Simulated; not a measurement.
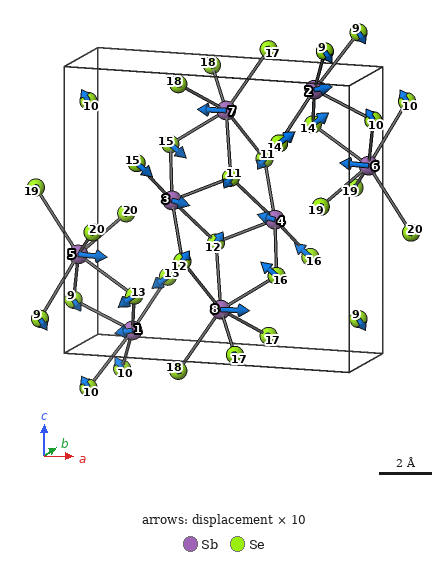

A relaxation of crystalline Sb2Se3 (built on the database structure type). The starting structure is drawn; blue arrows show the displacements (the part carried along by the change of the cell is left out), magnified 10 times.

The picture is a ball-and-stick view of the cell of the calculation, seen slightly off an axis.

All numbers below come from DFT, r2SCAN+rVV10, plane waves, PAW. Set-up: plane-wave cutoff 500 eV; k-point mesh 2 × 6 × 2; occupations fermi dirac; smearing width 0.02 eV; no spin polarisation; cell and atoms relaxed; force threshold 0.005 eV/Å.

Which element moves most?

Answer. Antimony: up to 0.12 Å, against 0.09 Å for selenium.

What did the optimiser do to the structure, and how much energy did it gain?

Answer. The energy falls by 0.177 eV per cell of the calculation in 4 accepted moves (8 points after the start). Largest force component: 0.27 eV/Å at the start, 0.0031 eV/Å at the end. Pressure: 0.45 GPa at the start and 0.00 GPa at the end. The line search rejected the trial steps at points 1, 3, 5 of the run, counted from 0. At 1 point the geometry stayed and the basis and grid were re-selected for the new cell (energy shift of 1.4 meV per cell of the calculation at most each time). The largest moves relative to the cell, 0.12 Å, are those of Sb5, Sb6, Sb7 and Sb8. Sb5 goes along +a. Largest moves by element: Sb 0.12 Å, Se 0.09 Å. The volume changes by +5.0 %, with a 11.698 → 12.023 Å (+2.8 %), b unchanged at 3.989 Å, c 11.338 → 11.587 Å (+2.2 %). Some distances before and after: Sb5–Se19 3.077 → 3.225 Å, Sb5–Se9 3.118 → 3.217 Å, Sb5–Se13 2.730 → 2.672 Å, Sb1–Se9 2.636 → 2.597 Å. Bond angles that change, for instance: Se16–Sb8–Se18 157.4° → 161.9°, Se16–Sb8–Se17 82.6° → 86.5°, Sb6–Se10–Sb6 79.5° → 76.6°. The space group stays Pnma (No. 62).

Time and hardware: the r2SCAN+rVV10 relaxation behind this (20 atoms in its input) took 53 s (wall time) on one NVIDIA H100 GPU, with 2 threads of AMD EPYC 7R13 (Zen 3). The host was shared, and the program was a development build.
